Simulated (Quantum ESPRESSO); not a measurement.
# Run report: NbB2, geometry relaxation (part 1 of 2)

System: NbB2 (P6/mmm, 3 atoms in the cell).
Method: Kohn-Sham DFT of a periodic cell, PBEsol, GBRV 1.5 PBEsol, no spin polarisation (Quantum ESPRESSO 7.5).

The structure derives from an entry of the Crystallography Open Database.

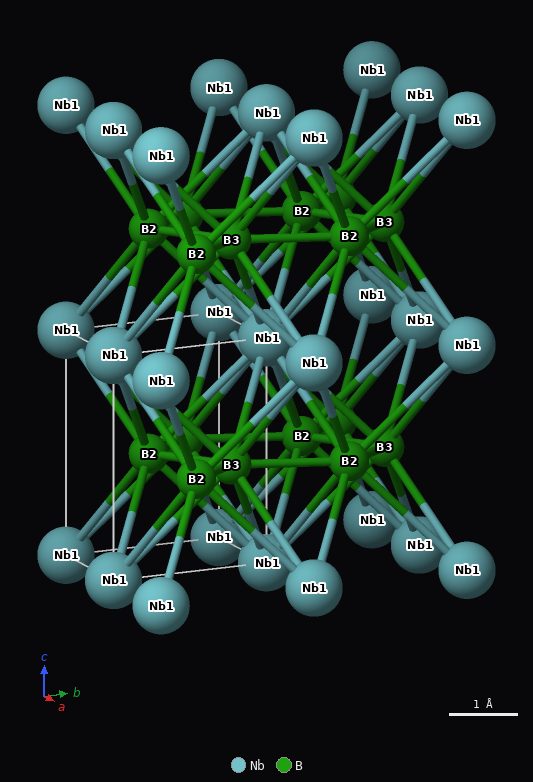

Figure 1. The structure as given in the input (ball-and-stick view of the cell of the calculation, repeated 2 × 2 × 2, seen slightly off an axis; atoms are numbered from 1 in the order of the input). An atom can appear more than once, as a periodic image. Near neighbours in the periodic cell (some may lie outside the picture): Nb has 12 B at 2.44 Å; B has 3 B at 1.78 Å and 6 Nb at 2.44 Å.

**Key numbers**

- outcome: converged
- space group (tolerance 0.01 Å): P6/mmm (191)
- electrons treated: 19
- free energy: −1779.8345 eV
- Fermi energy: 18.516 eV
- gap on the k-point mesh: none (metallic)
- pressure: −2.56 GPa
- final volume: 27.54 Å³
- largest force (length of the vector): under 0.001 eV/Å
- hardware: 2 threads of Arm Neoverse V1, 24 GiB of memory available, shared host
- wall time: 8.2 s (CPU time 16 s)
- peak memory: 0.18 GiB

**The input**
```
&CONTROL
  calculation = 'relax'
  prefix = 'pwscf'
  outdir = './tmp'
  pseudo_dir = './pseudo'
  tprnfor = .true.
  tstress = .true.
  disk_io = 'low'
  nstep = 40
  forc_conv_thr = 0.0004
  etot_conv_thr = 1d-05
/
&SYSTEM
  ibrav = 0
  nat = 3
  ntyp = 2
  ecutwfc = 45
  ecutrho = 360
  nbnd = 16
  occupations = 'smearing'
  smearing = 'fd'
  degauss = 0.00367493
/
&ELECTRONS
  conv_thr = 6d-10
  electron_maxstep = 120
  mixing_beta = 0.5
/
&IONS
  ion_dynamics = 'bfgs'
/
ATOMIC_SPECIES
Nb    92.9064 nb_pbesol_v1.uspp.F.UPF
B     10.8100 b_pbesol_v1.4.uspp.F.UPF
CELL_PARAMETERS angstrom
   3.0860000000    0.0000000000    0.0000000000
  -1.5430000000    2.6725543961    0.0000000000
   0.0000000000    0.0000000000    3.3390600000
ATOMIC_POSITIONS crystal
Nb     0.0000000000    0.0000000000    0.0000000000
B      0.6666666667    0.3333333333    0.5000000000
B      0.3333333333    0.6666666667    0.5000000000
K_POINTS automatic
10 10 8 0 0 0
```

Launch command:
```bash
OMP_NUM_THREADS=1 mpirun -n 2 pw.x -nk 2 -in pw.in > pw.out
```

**Log**
```
This program is part of the open-source Quantum ESPRESSO suite
     for quantum simulation of materials; please cite
         "P. Giannozzi et al., J. Phys.:Condens. Matter 21 395502 (2009);
         "P. Giannozzi et al., J. Phys.:Condens. Matter 29 465901 (2017);
         "P. Giannozzi et al., J. Chem. Phys. 152 154105 (2020);
          URL
     in publications or presentations arising from this work. More details at

     Message from routine setup:
     using ibrav=0 with symmetry is DISCOURAGED, use correct ibrav instead

     K-points division:     npool     =       2
     Subspace diagonalization in iterative solution of the eigenvalue problem:
     a serial algorithm will be used

     G-vector sticks info
     --------------------
     sticks:   dense  smooth     PW     G-vecs:    dense   smooth      PW
     Sum         847     421    127                21345     7647    1317

     Using Slab Decomposition

     bravais-lattice index     =            0
     lattice parameter (alat)  =       5.8317  a.u.
     unit-cell volume          =     185.8418 (a.u.)^3
     number of atoms/cell      =            3
     number of atomic types    =            2
     number of electrons       =        19.00
     number of Kohn-Sham states=           16
     kinetic-energy cutoff     =      45.0000  Ry
     charge density cutoff     =     360.0000  Ry
     scf convergence threshold =      6.0E-10
     mixing beta               =       0.5000
     number of iterations used =            8  plain     mixing
     energy convergence thresh.=      1.0E-05
     force convergence thresh. =      4.0E-04
     Exchange-correlation= SLA  PW   PSX  PSC
                           (   1   4  10   8   0   0   0)
     nstep                     =           40

     celldm(1)=   5.831695  celldm(2)=   0.000000  celldm(3)=   0.000000
     celldm(4)=   0.000000  celldm(5)=   0.000000  celldm(6)=   0.000000

     crystal axes: (cart. coord. in units of alat)
               a(1) = (   1.000000   0.000000   0.000000 )
               a(2) = (  -0.500000   0.866025   0.000000 )
               a(3) = (   0.000000   0.000000   1.082003 )

     reciprocal axes: (cart. coord. in units 2 pi/alat)
               b(1) = (  1.000000  0.577350 -0.000000 )
               b(2) = (  0.000000  1.154701  0.000000 )
               b(3) = (  0.000000 -0.000000  0.924212 )

     PseudoPot. # 1 for Nb read from file:
     nb_pbesol_v1.uspp.F.UPF
     Pseudo is Ultrasoft + core correction, Zval = 13.0
     Generated by new atomic code, or converted to UPF format
     Using radial grid of  887 points,  6 beta functions with:
                l(1) =   0
                l(2) =   0
                l(3) =   1
                l(4) =   1
                l(5) =   2
                l(6) =   2
     Q(r) pseudized with  6 coefficients,  rinner =    1.000   1.000   1.000
                                                       1.000   1.000

     PseudoPot. # 2 for B  read from file:
     b_pbesol_v1.4.uspp.F.UPF
     Pseudo is Ultrasoft + core correction, Zval =  3.0
     Generated by new atomic code, or converted to UPF format
     Using radial grid of  781 points,  4 beta functions with:
                l(1) =   0
                l(2) =   0
                l(3) =   1
                l(4) =   1
     Q(r) pseudized with  8 coefficients,  rinner =    1.100   1.100   1.100

     atomic species   valence    mass     pseudopotential
     Nb               13.00    92.90640     Nb( 1.00)
     B                 3.00    10.81000     B ( 1.00)

     24 Sym. Ops., with inversion, found

   Cartesian axes

     site n.     atom                  positions (alat units)
         1        Nb     tau(   1) = (   0.0000000   0.0000000   0.0000000  )
         2        B      tau(   2) = (   0.5000000   0.2886751   0.5410013  )
         3        B      tau(   3) = (  -0.0000000   0.5773503   0.5410013  )

     number of k points=    70  Fermi-Dirac smearing, width (Ry)=  0.0037
                       cart. coord. in units 2pi/alat
        k(    1) = (   0.0000000   0.0000000   0.0000000), wk =   0.0025000
        k(    2) = (   0.0000000   0.0000000   0.1155265), wk =   0.0050000
        k(    3) = (   0.0000000   0.0000000   0.2310531), wk =   0.0050000
        k(    4) = (   0.0000000   0.0000000   0.3465796), wk =   0.0050000
        k(    5) = (   0.0000000   0.0000000  -0.4621061), wk =   0.0025000
        k(    6) = (   0.0000000   0.1154701   0.0000000), wk =   0.0150000
        k(    7) = (   0.0000000   0.1154701   0.1155265), wk =   0.0300000
        k(    8) = (   0.0000000   0.1154701   0.2310531), wk =   0.0300000
        k(    9) = (   0.0000000   0.1154701   0.3465796), wk =   0.0300000
        k(   10) = (   0.0000000   0.1154701  -0.4621061), wk =   0.0150000
        k(   11) = (   0.0000000   0.2309401   0.0000000), wk =   0.0150000
        k(   12) = (   0.0000000   0.2309401   0.1155265), wk =   0.0300000
        k(   13) = (   0.0000000   0.2309401   0.2310531), wk =   0.0300000
        k(   14) = (   0.0000000   0.2309401   0.3465796), wk =   0.0300000
        k(   15) = (   0.0000000   0.2309401  -0.4621061), wk =   0.0150000
        k(   16) = (   0.0000000   0.3464102   0.0000000), wk =   0.0150000
        k(   17) = (   0.0000000   0.3464102   0.1155265), wk =   0.0300000
        k(   18) = (   0.0000000   0.3464102   0.2310531), wk =   0.0300000
        k(   19) = (   0.0000000   0.3464102   0.3465796), wk =   0.0300000
        k(   20) = (   0.0000000   0.3464102  -0.4621061), wk =   0.0150000
        k(   21) = (   0.0000000   0.4618802   0.0000000), wk =   0.0150000
        k(   22) = (   0.0000000   0.4618802   0.1155265), wk =   0.0300000
        k(   23) = (   0.0000000   0.4618802   0.2310531), wk =   0.0300000
        k(   24) = (   0.0000000   0.4618802   0.3465796), wk =   0.0300000
        k(   25) = (   0.0000000   0.4618802  -0.4621061), wk =   0.0150000
        k(   26) = (   0.0000000  -0.5773503   0.0000000), wk =   0.0075000
        k(   27) = (   0.0000000  -0.5773503   0.1155265), wk =   0.0150000
        k(   28) = (   0.0000000  -0.5773503   0.2310531), wk =   0.0150000
        k(   29) = (   0.0000000  -0.5773503   0.3465796), wk =   0.0150000
        k(   30) = (   0.0000000  -0.5773503  -0.4621061), wk =   0.0075000
        k(   31) = (   0.1000000   0.1732051   0.0000000), wk =   0.0150000
        k(   32) = (   0.1000000   0.1732051   0.1155265), wk =   0.0300000
        k(   33) = (   0.1000000   0.1732051   0.2310531), wk =   0.0300000
        k(   34) = (   0.1000000   0.1732051   0.3465796), wk =   0.0300000
        k(   35) = (   0.1000000   0.1732051  -0.4621061), wk =   0.0150000
        k(   36) = (   0.1000000   0.2886751   0.0000000), wk =   0.0300000
        k(   37) = (   0.1000000   0.2886751   0.1155265), wk =   0.0600000
        k(   38) = (   0.1000000   0.2886751   0.2310531), wk =   0.0600000
        k(   39) = (   0.1000000   0.2886751   0.3465796), wk =   0.0600000
        k(   40) = (   0.1000000   0.2886751  -0.4621061), wk =   0.0300000
        k(   41) = (   0.1000000   0.4041452   0.0000000), wk =   0.0300000
        k(   42) = (   0.1000000   0.4041452   0.1155265), wk =   0.0600000
        k(   43) = (   0.1000000   0.4041452   0.2310531), wk =   0.0600000
        k(   44) = (   0.1000000   0.4041452   0.3465796), wk =   0.0600000
        k(   45) = (   0.1000000   0.4041452  -0.4621061), wk =   0.0300000
        k(   46) = (   0.1000000   0.5196152   0.0000000), wk =   0.0300000
        k(   47) = (   0.1000000   0.5196152   0.1155265), wk =   0.0600000
        k(   48) = (   0.1000000   0.5196152   0.2310531), wk =   0.0600000
        k(   49) = (   0.1000000   0.5196152   0.3465796), wk =   0.0600000
        k(   50) = (   0.1000000   0.5196152  -0.4621061), wk =   0.0300000
        k(   51) = (   0.2000000   0.3464102   0.0000000), wk =   0.0150000
        k(   52) = (   0.2000000   0.3464102   0.1155265), wk =   0.0300000
        k(   53) = (   0.2000000   0.3464102   0.2310531), wk =   0.0300000
        k(   54) = (   0.2000000   0.3464102   0.3465796), wk =   0.0300000
        k(   55) = (   0.2000000   0.3464102  -0.4621061), wk =   0.0150000
        k(   56) = (   0.2000000   0.4618802   0.0000000), wk =   0.0300000
        k(   57) = (   0.2000000   0.4618802   0.1155265), wk =   0.0600000
        k(   58) = (   0.2000000   0.4618802   0.2310531), wk =   0.0600000
        k(   59) = (   0.2000000   0.4618802   0.3465796), wk =   0.0600000
        k(   60) = (   0.2000000   0.4618802  -0.4621061), wk =   0.0300000
        k(   61) = (   0.2000000   0.5773503   0.0000000), wk =   0.0150000
        k(   62) = (   0.2000000   0.5773503   0.1155265), wk =   0.0300000
        k(   63) = (   0.2000000   0.5773503   0.2310531), wk =   0.0300000
        k(   64) = (   0.2000000   0.5773503   0.3465796), wk =   0.0300000
        k(   65) = (   0.2000000   0.5773503  -0.4621061), wk =   0.0150000
        k(   66) = (   0.3000000   0.5196152   0.0000000), wk =   0.0150000
        k(   67) = (   0.3000000   0.5196152   0.1155265), wk =   0.0300000
        k(   68) = (   0.3000000   0.5196152   0.2310531), wk =   0.0300000
        k(   69) = (   0.3000000   0.5196152   0.3465796), wk =   0.0300000
        k(   70) = (   0.3000000   0.5196152  -0.4621061), wk =   0.0150000

     Dense  grid:    21345 G-vectors     FFT dimensions: (  36,  36,  40)

     Smooth grid:     7647 G-vectors     FFT dimensions: (  25,  25,  27)

     Initial potential from superposition of free atoms

     starting charge      18.9970, renormalised to      19.0000
     Starting wfcs are   21 randomized atomic wfcs

     Self-consistent Calculation

     iteration #  1     ecut=    45.00 Ry     beta= 0.50
     Davidson diagonalization with overlap
     ethr =  1.00E-02,  avg # of iterations =  2.9

     total energy              =    -130.49537286 Ry
     estimated scf accuracy    <       0.85421812 Ry

     iteration #  2     ecut=    45.00 Ry     beta= 0.50
     Davidson diagonalization with overlap
     ethr =  4.50E-03,  avg # of iterations =  2.2

     total energy              =    -130.73841170 Ry
     estimated scf accuracy    <       0.36564419 Ry

     iteration #  3     ecut=    45.00 Ry     beta= 0.50
     Davidson diagonalization with overlap
     ethr =  1.92E-03,  avg # of iterations =  1.4

     total energy              =    -130.81420137 Ry
     estimated scf accuracy    <       0.00348734 Ry

     iteration #  4     ecut=    45.00 Ry     beta= 0.50
     Davidson diagonalization with overlap
     ethr =  1.84E-05,  avg # of iterations =  4.9

     total energy              =    -130.81539062 Ry
     estimated scf accuracy    <       0.00016901 Ry

     iteration #  5     ecut=    45.00 Ry     beta= 0.50
     Davidson diagonalization with overlap
     ethr =  8.90E-07,  avg # of iterations =  3.0

     total energy              =    -130.81542381 Ry
     estimated scf accuracy    <       0.00000911 Ry

     iteration #  6     ecut=    45.00 Ry     beta= 0.50
     Davidson diagonalization with overlap
     ethr =  4.80E-08,  avg # of iterations =  2.3

     total energy              =    -130.81542512 Ry
     estimated scf accuracy    <       0.00000018 Ry

     iteration #  7     ecut=    45.00 Ry     beta= 0.50
     Davidson diagonalization with overlap
     ethr =  9.53E-10,  avg # of iterations =  3.7

     total energy              =    -130.81542523 Ry
     estimated scf accuracy    <          9.4E-09 Ry

     iteration #  8     ecut=    45.00 Ry     beta= 0.50
     Davidson diagonalization with overlap
     ethr =  4.97E-11,  avg # of iterations =  2.2

     total energy              =    -130.81542523 Ry
     estimated scf accuracy    <          1.0E-09 Ry

     iteration #  9     ecut=    45.00 Ry     beta= 0.50
     Davidson diagonalization with overlap
     ethr =  5.34E-12,  avg # of iterations =  1.8

     End of self-consistent calculation

          k = 0.0000 0.0000 0.0000 (   949 PWs)   bands (ev):

   -37.1040 -13.3390 -12.8469 -12.8469   4.2713  14.2261  14.3327  14.3327
    15.3172  19.8229  19.8229  21.6300  21.6300  22.9394  22.9394  23.1371

          k = 0.0000 0.0000 0.1155 (   949 PWs)   bands (ev):

   -37.1009 -13.3913 -12.8429 -12.8429   4.5183  13.3224  14.5051  14.5051
    16.1039  19.0296  19.0296  21.1100  21.1100  23.1138  24.1126  24.1126

          k = 0.0000 0.0000 0.2311 (   961 PWs)   bands (ev):

   -37.0934 -13.5155 -12.8332 -12.8332   5.1913  11.9272  15.0158  15.0158
    17.2819  17.9086  17.9086  19.8781  19.8781  23.0573  26.2165  26.3050

          k = 0.0000 0.0000 0.3466 (   944 PWs)   bands (ev):

   -37.0859 -13.6365 -12.8234 -12.8234   6.0662  10.6047  15.8370  15.8370
    17.1524  17.1524  18.4472  18.4509  18.4509  23.0006  26.1603  28.5105

          k = 0.0000 0.0000-0.4621 (   974 PWs)   bands (ev):

   -37.0828 -13.6858 -12.8194 -12.8194   6.5683   9.9533  16.6615  16.6615
    16.8913  16.8913  17.3997  17.3997  19.0112  22.9771  26.1383  29.6018

          k = 0.0000 0.1155 0.0000 (   941 PWs)   bands (ev):

   -37.0950 -13.3261 -12.9252 -12.8644   4.4767  13.8203  14.3879  14.3889
    14.9937  19.7193  20.2939  20.6107  20.8904  23.7246  23.9019  24.2092

          k = 0.0000 0.1155 0.1155 (   945 PWs)   bands (ev):

   -37.0919 -13.3779 -12.9206 -12.8603   4.7133  13.4136  13.9558  14.5109
    15.7776  18.8306  19.2394  21.0377  21.1743  23.8592  24.0877  24.7157

          k = 0.0000 0.1155 0.2311 (   950 PWs)   bands (ev):

   -37.0845 -13.5004 -12.9097 -12.8502   5.3516  12.0673  14.3241  14.8278
    16.6132  17.8371  18.3926  20.2040  20.4672  23.8221  25.6089  26.5735

          k = 0.0000 0.1155 0.3466 (   953 PWs)   bands (ev):

   -37.0770 -13.6199 -12.8988 -12.8401   6.1598  10.8332  14.7914  15.1402
    16.8374  17.4697  18.4460  19.1964  19.2954  23.7950  26.4073  27.9292

          k = 0.0000 0.1155-0.4621 (   950 PWs)   bands (ev):

   -37.0739 -13.6685 -12.8943 -12.8358   6.6030  10.2509  15.0278  15.2369
    16.8129  17.6726  18.3164  18.5398  19.1360  23.7841  26.4988  28.4438

          k = 0.0000 0.2309 0.0000 (   935 PWs)   bands (ev):

   -37.0715 -13.2922 -13.1258 -12.9099   5.0629  12.6480  14.3527  14.4766
    14.6855  19.4625  19.5735  20.3560  21.0839  24.3485  24.7814  25.8137

          k = 0.0000 0.2309 0.1155 (   946 PWs)   bands (ev):
```
